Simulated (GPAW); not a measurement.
# SrAl2H2 (P-3m1) in GPAW: convergence with plane-wave cutoff (eV)

Aim: find how far plane-wave cutoff (eV) must go before the results for SrAl2H2 settle, at r2SCAN. This setting moves, with any that are tied to it; all else stays.

All numbers are computed with GPAW 26.7.0; they aren't measurements. Logs are shortened: lines on timing, memory, paths and dates and some standing lists are left out, and cuts for length are marked. The log counts tension as positive stress, the text compression.

**1. The structure**

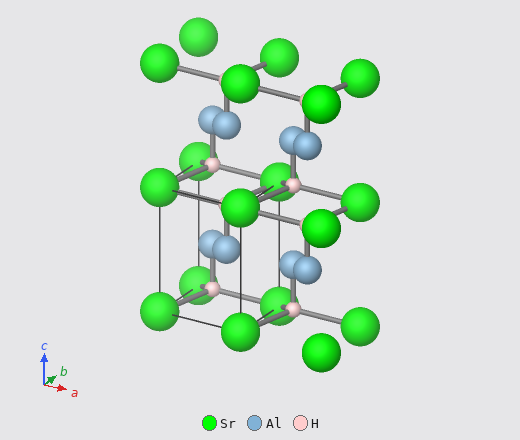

The structure, seen slightly off an axis (strontium green, aluminium light blue, hydrogen pink).

**2. With plane-wave cutoff (eV) 200**

Input file run.py:

```python
from ase import Atoms
from ase.dft.bandgap import bandgap
from ase.io import write
from ase.units import GPa
from gpaw import GPAW, PW

atoms = Atoms(['Sr', 'Al', 'Al', 'H', 'H'],
              cell=[[4.5253, 0.0, 0.0],
                    [-2.26265, 3.9190247597, 0.0],
                    [0.0, 0.0, 4.7214]],
              scaled_positions=[[0.0, 0.0, 0.0],
                                [0.6666666667, 0.3333333333, 0.5411],
                                [0.3333333333, 0.6666666667, 0.4589],
                                [0.6666666667, 0.3333333333, 0.9024],
                                [0.3333333333, 0.6666666667, 0.0976]],
              pbc=True)

calc = GPAW(mode=PW(200),
            xc='MGGA_X_R2SCAN+MGGA_C_R2SCAN',
            kpts={'size': (5, 5, 4), 'gamma': True},
            occupations={'name': 'fermi-dirac', 'width': 0.05},
            nbands=21,
            convergence={'density': 1e-05, 'energy': 1e-05},
            maxiter=100,
            txt='gpaw.txt')
atoms.calc = calc
energy = atoms.get_potential_energy()
forces = atoms.get_forces()
stress = atoms.get_stress()
calc.write('gs.gpw')
write('result.traj', atoms)
print(f'Energy: {energy:.6f} eV')
print('Forces (eV/A):')
print(forces.round(4))
print('Stress (GPa):', (stress / GPa).round(3))
print('Fermi level:', round(calc.get_fermi_level(), 4), 'eV')
print(f'Gap: {bandgap(calc)[0]:.4f} eV, direct: {bandgap(calc, direct=True)[0]:.4f} eV')
```

Potentials or basis: GPAW PAW data sets (gpaw-data 1.2.1), pw.

On the command line:

```bash
$ OMP_NUM_THREADS=1 python run.py
```

Run time: 12 s. Hardware: 1 thread of Arm Neoverse V1, shared host; peak memory 0.2 GiB.

Results:

| Item | Value |
| --- | --- |
| Free energy | -33.9875 eV |
| Pressure | -1.3 GPa |
| Largest force | 0.082 eV/Å |
| Band gap on the k mesh | none (metal or under the smearing width) |

**3. With plane-wave cutoff (eV) 250**

run.py: that of step 2 with these lines changed.

```diff
@@ -17,3 +17,3 @@
 
-calc = GPAW(mode=PW(200),
+calc = GPAW(mode=PW(250),
             xc='MGGA_X_R2SCAN+MGGA_C_R2SCAN',
```

Potentials or basis: GPAW PAW data sets (gpaw-data 1.2.1), pw.

On the command line:

```bash
$ OMP_NUM_THREADS=1 python run.py
```

Wall time 23 s (1 thread of Arm Neoverse V1, shared host); peak memory 0.21 GiB.

What came out:

```yaml
Free_energy: -34.3161 eV
Pressure: -1.1 GPa
Largest_force: 0.034 eV/Å
Band_gap_on_the_k_mesh: none (metal or under the smearing width)
```

**4. With plane-wave cutoff (eV) 300**

run.py: that of step 3 with these lines changed.

```diff
@@ -17,3 +17,3 @@
 
-calc = GPAW(mode=PW(250),
+calc = GPAW(mode=PW(300),
             xc='MGGA_X_R2SCAN+MGGA_C_R2SCAN',
```

On the command line:

```bash
$ OMP_NUM_THREADS=1 python run.py
```

Wall time 18 s (1 thread of Arm Neoverse V1, shared host); peak memory 0.22 GiB.

What came out:

- Free energy: -34.4909 eV
- Pressure: -0.5 GPa
- Largest force: 0.013 eV/Å
- Band gap on the k mesh: none (metal or under the smearing width)

**5. With plane-wave cutoff (eV) 350**

run.py: that of step 4 with these lines changed.

```diff
@@ -17,3 +17,3 @@
 
-calc = GPAW(mode=PW(300),
+calc = GPAW(mode=PW(350),
             xc='MGGA_X_R2SCAN+MGGA_C_R2SCAN',
```

On the command line:

```bash
$ OMP_NUM_THREADS=1 python run.py
```

Wall time 25 s (1 thread of Arm Neoverse V1, shared host); peak memory 0.22 GiB.

What came out:

| Item | Value |
| --- | --- |
| Free energy | -34.5687 eV |
| Pressure | -0.3 GPa |
| Largest force | 0.030 eV/Å |
| Band gap on the k mesh | none (metal or under the smearing width) |

**6. With plane-wave cutoff (eV) 400**

run.py: that of step 5 with these lines changed.

```diff
@@ -17,3 +17,3 @@
 
-calc = GPAW(mode=PW(350),
+calc = GPAW(mode=PW(400),
             xc='MGGA_X_R2SCAN+MGGA_C_R2SCAN',
```

Potentials or basis: GPAW PAW data sets (gpaw-data 1.2.1), pw.

On the command line:

```bash
$ OMP_NUM_THREADS=1 python run.py
```

Wall time 38 s (1 thread of Arm Neoverse V1, shared host); peak memory 0.23 GiB.

What came out:

```yaml
Free_energy: -34.6136 eV
Pressure: -0.1 GPa
Largest_force: 0.038 eV/Å
Band_gap_on_the_k_mesh: none (metal or under the smearing width)
```

**7. With plane-wave cutoff (eV) 500**

run.py: that of step 6 with these lines changed.

```diff
@@ -17,3 +17,3 @@
 
-calc = GPAW(mode=PW(400),
+calc = GPAW(mode=PW(500),
             xc='MGGA_X_R2SCAN+MGGA_C_R2SCAN',
```

On the command line:

```bash
$ OMP_NUM_THREADS=1 python run.py
```

Run time: 43 s. Hardware: 1 thread of Arm Neoverse V1, shared host; peak memory 0.24 GiB.

The run converged. Its results:

* Free energy: -34.6616 eV
* Pressure: 0.0 GPa
* Largest force: 0.045 eV/Å
* Band gap on the k mesh: none (metal or under the smearing width)

**8. With plane-wave cutoff (eV) 600**

run.py: that of step 7 with these lines changed.

```diff
@@ -17,3 +17,3 @@
 
-calc = GPAW(mode=PW(500),
+calc = GPAW(mode=PW(600),
             xc='MGGA_X_R2SCAN+MGGA_C_R2SCAN',
```

On the command line:

```bash
$ OMP_NUM_THREADS=1 python run.py
```

Wall time 65 s (1 thread of Arm Neoverse V1, shared host); peak memory 0.26 GiB.

It converged, with:

```
Free energy            : -34.6797 eV
Pressure               : 0.1 GPa
Largest force          : 0.047 eV/Å
Band gap on the k mesh : none (metal or under the smearing width)
```

**9. With plane-wave cutoff (eV) 800**

run.py: that of step 8 with these lines changed.

```diff
@@ -17,3 +17,3 @@
 
-calc = GPAW(mode=PW(600),
+calc = GPAW(mode=PW(800),
             xc='MGGA_X_R2SCAN+MGGA_C_R2SCAN',
```

Potentials or basis: GPAW PAW data sets (gpaw-data 1.2.1), pw.

On the command line:

```bash
$ OMP_NUM_THREADS=1 python run.py
```

Wall time 83 s (1 thread of Arm Neoverse V1, shared host); peak memory 0.3 GiB.

The run converged. Its results:

```
Free energy            : -34.6872 eV
Pressure               : 0.2 GPa
Largest force          : 0.047 eV/Å
Band gap on the k mesh : none (metal or under the smearing width)
```

**10. With plane-wave cutoff (eV) 1000**

run.py: that of step 9 with these lines changed.

```diff
@@ -17,3 +17,3 @@
 
-calc = GPAW(mode=PW(800),
+calc = GPAW(mode=PW(1000),
             xc='MGGA_X_R2SCAN+MGGA_C_R2SCAN',
```

Potentials or basis: GPAW PAW data sets (gpaw-data 1.2.1), pw.

On the command line:

```bash
$ OMP_NUM_THREADS=1 python run.py
```

gpaw.txt:

```text
__  _  _
 | _ |_)|_||  |
 |__||  | ||/\| - 26.7.0

Input parameters:
  mode=PW(ecut=1000.0),
  convergence={'density': 1e-05, 'energy': 1e-05},
  kpts=MonkhorstPack(size=(5, 5, 4), gamma=True),
  maxiter=100,
  nbands=21,
  occupations=Occupations(name='fermi-dirac', width=0.05),
  xc=XC(name='MGGA_X_R2SCAN+MGGA_C_R2SCAN')

Diagonalizing LCAO Hamiltonian
Converting LCAO to pw mode

             H

         Al  Al

         H

       Sr

Atoms  # Å, Bohr magnetons
|   | symbol |         x |        y |        z |    initial magnetic moments |
|---|--------|-----------|----------|----------|-----------------------------|
| 0 |     Sr |  0.000000 | 0.000000 | 0.000000 | ( 0.0000,  0.0000,  0.0000) |
| 1 |     Al |  2.262650 | 1.306342 | 2.554750 | ( 0.0000,  0.0000,  0.0000) |
| 2 |     Al | -0.000000 | 2.612683 | 2.166650 | ( 0.0000,  0.0000,  0.0000) |
| 3 |      H |  2.262650 | 1.306342 | 4.260591 | ( 0.0000,  0.0000,  0.0000) |
| 4 |      H | -0.000000 | 2.612683 | 0.460809 | ( 0.0000,  0.0000,  0.0000) |

Unit cell  # Å
| periodic |         x |        y |        z |  lengths |     angles |
|----------|-----------|----------|----------|----------|------------|
|      yes |  4.525300 | 0.000000 | 0.000000 | 4.525300 |  90.000000 |
|      yes | -2.262650 | 3.919025 | 0.000000 | 4.525300 |  90.000000 |
|      yes |  0.000000 | 0.000000 | 4.721400 | 4.721400 | 120.000000 |

Number of symmetries: 12
Symmetry operations  # r_c * U_cc + t_c -> r_c
|    | kind |            matrix            |
|----|------|------------------------------|
|  0 |  σ   |  1, 1, 0,  0,-1, 0,  0, 0, 1 |
|  1 |  S6  |  1, 1, 0, -1, 0, 0,  0, 0,-1 |
|  2 |  E   |  1, 0, 0,  0, 1, 0,  0, 0, 1 |
|  3 |  C2  |  1, 0, 0, -1,-1, 0,  0, 0,-1 |
|  4 |  C2  |  0, 1, 0,  1, 0, 0,  0, 0,-1 |
|  5 |  C3  |  0, 1, 0, -1,-1, 0,  0, 0, 1 |
|  6 |  S6  |  0,-1, 0,  1, 1, 0,  0, 0,-1 |
|  7 |  σ   |  0,-1, 0, -1, 0, 0,  0, 0, 1 |
|  8 |  σ   | -1, 0, 0,  1, 1, 0,  0, 0, 1 |
|  9 |  i   | -1, 0, 0,  0,-1, 0,  0, 0,-1 |
| 10 |  C3  | -1,-1, 0,  1, 0, 0,  0, 0, 1 |
| 11 |  C2  | -1,-1, 0,  0, 1, 0,  0, 0,-1 |

BZ-sampling:
  Number of BZ points: 100
  Number of IBZ points: 17

  Monkhorst-Pack size: [5, 5, 4]
  Monkhorst-Pack shift: [0.0, 0.0, 0.125]

K-points  # in reciprocal-cell coordinates
|     |                                coordinates |     weight |
|-----|--------------------------------------------|------------|
|   0 | (  0.00000000,   0.00000000,   0.00000000) | 0.01000000 |
|   1 | (  0.00000000,   0.00000000,   0.25000000) | 0.02000000 |
|   2 | (  0.00000000,   0.00000000,   0.50000000) | 0.01000000 |
|   3 | (  0.20000000,   0.00000000,  -0.25000000) | 0.06000000 |
|   4 | (  0.20000000,   0.00000000,   0.00000000) | 0.06000000 |
|   5 | (  0.20000000,   0.00000000,   0.25000000) | 0.06000000 |
|   6 | (  0.20000000,   0.00000000,   0.50000000) | 0.06000000 |
|   7 | (  0.40000000,  -0.20000000,   0.00000000) | 0.06000000 |
|   8 | (  0.40000000,  -0.20000000,   0.25000000) | 0.12000000 |
|   9 | (  0.40000000,  -0.20000000,   0.50000000) | 0.06000000 |
| ... |                                            |            |
|  16 | (  0.40000000,   0.40000000,   0.50000000) | 0.06000000 |

Plane wave coefficients: 6072
Cutoff: 1000.0 eV

Spin-components: 1 (collinear spins)
Bands:           21
Projectors:      21
Spin-degeneracy: 2
Datatype:        complex128

Parallelization:
  kpt:    1
  domain: 1
  band:   1

Density:
  Valence electrons: 18.0
  Components: 1
  Grid points: [35 35 35]
  Charge: 0.0  # |e|

Potential:
  Grid points: [35 35 35]

species:
  Sr:
    name:    Strontium
    Z:       38.0
    valence: 10
    core:    28
    charge:  0.0  # [|e|]
    compensation charges:
      type: gauss
      rc: 0.40  # [Å]
      lmax: 2
    cutoffs:
      filter: 2.39  # [Å]
      core: 1.85  # [Å]
    projectors
    | kind |    occ | energy [eV] | rcut [Å] |
    |------|--------|-------------|----------|
    |   4s |  2.000 |     -40.883 |    1.291 |
    |   5s |  2.000 |      -3.525 |    1.291 |
    |   4p |  6.000 |     -22.826 |    1.291 |
    |    p |        |       4.386 |    1.291 |
    |    d |        |       0.000 |    1.254 |

    Using partial waves for Sr as LCAO basis

  Al:
    name:    Aluminium
    Z:       13.0
    valence: 3
    core:    10
    charge:  0.0  # [|e|]
    compensation charges:
      type: gauss
      rc: 0.34  # [Å]
      lmax: 2
    cutoffs:
      filter: 1.91  # [Å]
      core: 2.36  # [Å]
    projectors
    | kind |    occ | energy [eV] | rcut [Å] |
    |------|--------|-------------|----------|
    |   3s |  2.000 |      -7.753 |    1.085 |
    |   3p |  1.000 |      -2.712 |    1.085 |
    |    s |        |      19.459 |    1.085 |
    |    p |        |      24.499 |    1.085 |
    |    d |        |       0.000 |    1.085 |

    Using partial waves for Al as LCAO basis

  H:
    name:    Hydrogen
    Z:       1.0
    valence: 1
    core:    0
    charge:  0.0  # [|e|]
    compensation charges:
      type: gauss
      rc: 0.15  # [Å]
      lmax: 2
    cutoffs:
      filter: 0.85  # [Å]
      core: 0.53  # [Å]
    projectors
    | kind |    occ | energy [eV] | rcut [Å] |
    |------|--------|-------------|----------|
    |   1s |  1.000 |      -6.494 |    0.476 |
    |    s |        |      20.717 |    0.476 |
    |    p |        |       0.000 |    0.476 |

    Using partial waves for H as LCAO basis

Reference energy: -99728.596862  # eV

eigensolver:
  PPCG
  Converge bands: occupied
  niter=2

density mixing:
  MSR1-Mixer
  Pratt-step length: 0.05
  Maximum mixing coefficient: 0.75
  Old densities: 10
  SVD Regularization: 0.005
  Good broyden scale: 1.0
  Trust region scale: 1.0
  Backstep threshold: 4.0
  History deletion threshold: 6.0
  Fourier metric: weight=20.0, sigma=0.015

occupation numbers:
  Fermi-Dirac:
    width: 0.0500  # eV

poisson solver:
  ecut: 8000.0  # eV

xc functional:
  name: MGGA_X_R2SCAN+MGGA_C_R2SCAN with 2 nearest neighbor stencil

convergence criteria:
- Maximum integral of absolute [dens]ity change: 1e-05 electrons / valence electron
- Maximum [total energy] change in last 3 cyles: 1e-05 eV / valence electron
- Maximum integral of absolute [eigenst]ate change: 4e-08 eV^2 / valence electron
maximum number of iterations: 100

SCF iterations
|iter     | |      energy | eigst |  dens |
|---------|-|-------------|-------|-------|
|iter:   1| |  -38.822291 | -0.05 |       |
|iter:   2| |  -35.267152 | -1.65 | -0.94 |
|iter:   3| |  -34.915253 | -1.34 | -0.93 |
|iter:   4| |  -34.681568 | -2.27 | -1.20 |
|iter:   5| |  -34.684800 | -3.62 | -1.87 |
|iter:   6| |  -34.685942 | -4.26 | -2.21 |
|iter:   7| |  -34.686043 | -5.34 | -2.90 |
|iter:   8| |  -34.686045c| -6.77 | -3.74 |
|iter:   9| |  -34.686046c| -7.60c| -4.21 |
|iter:  10| |  -34.686046c| -7.74c| -4.98 |
|iter:  11| |  -34.686046c| -8.71c| -5.72c|

Converged in 11 steps
Energy contributions relative to reference atoms: (reference = -99728.596862)

Energy contributions:
  Kinetic:          13.350666
  Coulomb:          -9.019921
  Zero:             -0.326347
  External:          0.000000
  Xc:              -38.688446
  Entropy:          -0.003997
  Spinorbit:         0.000000
  ----------------------------
  Free energy:     -34.688044
  Extrapolated:    -34.686046

dipole moment: (-8.887981, -15.394435, -18.546269)  # |e|*Ang

Fermi level: 5.155
Eigenvalues  # (at kpt = [0.000, 0.000, 0.000])
| band index |      eig [eV] | occ [0-2] |
|------------|---------------|-----------|
|          0 |       -32.032 |     2.000 |
|          1 |       -13.467 |     2.000 |
|          2 |       -13.408 |     2.000 |
|          3 |       -13.408 |     2.000 |
|          4 |        -4.109 |     2.000 |
|          5 |         0.492 |     2.000 |
[... 9 lines left out ...]
|         15 |         9.906 |     0.000 |
|         16 |         9.906 |     0.000 |
|        ... |               |           |
|         20 |        12.572 |     0.000 |

No gap
No difference between direct/indirect transitions

Forces  # eV/Ang
|        x |        y |        z |
|----------|----------|----------|
|  0.00000 |  0.00000 |  0.00000 |  # Sr   0
|  0.00000 | -0.00000 |  0.02299 |  # Al   1
| -0.00000 |  0.00000 | -0.02299 |  # Al   2
|  0.00000 | -0.00000 | -0.04733 |  # H    3
|  0.00000 |  0.00000 |  0.04733 |  # H    4

Stress tensor  # eV/Ang^3
|         x |         y |         z |
|-----------|-----------|-----------|
| -0.001115 | -0.000000 |  0.000000 |
| -0.000000 | -0.001115 |  0.000000 |
|  0.000000 |  0.000000 | -0.001647 |

# Writing to gs.gpw (mode='')
```

Wall time 2.4 min (1 thread of Arm Neoverse V1, shared host); peak memory 0.34 GiB.

Results:

```yaml
Free_energy: -34.6880 eV
Pressure: 0.2 GPa
Largest_force: 0.047 eV/Å
Band_gap_on_the_k_mesh: none (metal or under the smearing width)
```

**11. Summary**

```csv
plane-wave cutoff (eV),"energy less the tightest run, at zero smearing (meV/atom)",pressure (GPa),largest force (eV/Å),SCF cycles,CPU time (s),peak memory (GiB)
200,140.11,-1.32,0.082,11,12,0.2
250,74.39,-1.15,0.034,11,23,0.21
300,39.43,-0.55,0.013,10,18,0.22
350,23.88,-0.26,0.030,11,25,0.22
400,14.88,-0.13,0.038,11,38,0.23
500,5.30,0.04,0.045,11,43,0.24
600,1.68,0.14,0.047,11,65,0.26
800,0.16,0.20,0.047,11,83,0.3
1000,0.00,0.21,0.047,11,140,0.34
```

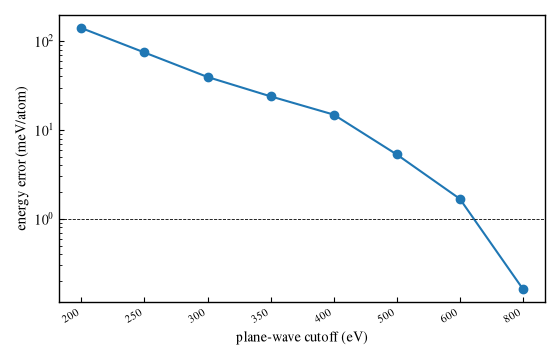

Size of the energy error against the tightest run, which is left out; errors under 0.01 meV/atom are drawn at 0.01, and the dashed line marks 1 meV/atom.

Against the tightest run, the energy stays within 1 meV/atom from 800 on; the pressure stays within 0.1 GPa from 600 on; the largest force stays within 0.005 eV/Å from 500 on. The tightest run that finished is the yardstick and may itself not be fully converged.

Caveats: the PAW data sets were made with another functional, which shifts forces and pressure a little.
